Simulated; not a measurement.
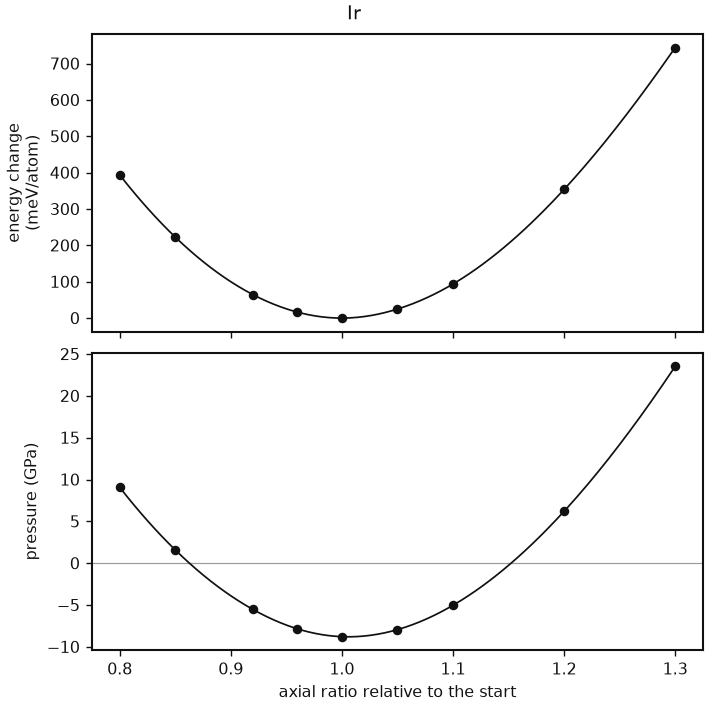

The picture above shows the energy change and pressure against relative axial ratio for Ir, space group P6_3/mmc (No. 194).

Structure:
```yaml
crystal:
  lattice:
    - [2.75138, 0.00000, 0.00000]
    - [-1.37569, 2.38276, 0.00000]
    - [0.00000, 0.00000, 4.46229]
  atoms:
    - { symbol: Ir, position: [0.66667, 0.33333, 0.75000] }
    - { symbol: Ir, position: [0.33333, 0.66667, 0.25000] }
```

Calculation: deformation of a crystal at fixed volume, lengths along the axis scaled against those across it, fractional coordinates fixed, by plane-wave density functional theory with PAW datasets, free energies less that of the undisturbed cell, pressure positive in compression; scalar-relativistic. Level: r2SCAN, no spin polarisation.

- wave cutoff: 500 eV
- k mesh: 24×24×12
- occupations: Gaussian
- smearing width: 0.15 eV
- k shift: (0, 0, 0) (mesh steps)
- start: as given
- path: axial
- axis direction: (0, 0, 1) (Cartesian unit vector)

**At which relative axial ratio is the energy change least?**

The lowest computed point is at relative axial ratio 1.00 (0 meV/atom).

**How does the pressure vary with relative axial ratio?**

It goes from 9.1 GPa at relative axial ratio 0.80 to 23.5 GPa at 1.30, not monotonically, with a low of −8.8 GPa at 1.00, and changes sign near 0.87 and 1.14.

Note: reference crystal is not relaxed; the atomic fractions, and in a volume scan the shape, are frozen while scaling, which makes layered, chain and framework solids too stiff.

Timing: 9 of the runs behind this (r2SCAN single point; inputs of 2 atoms) took 63 to 88 s of wall time each (median 77 s), on one thread of AMD EPYC (Zen 3). Launch command: `dft run input.yaml --threads 1 --pin off --max-ram 2560MiB --backend cpu --events-out ev --progress --plain --runs-dir out`. The hosts were shared, so the times are rough. The program was a development build.
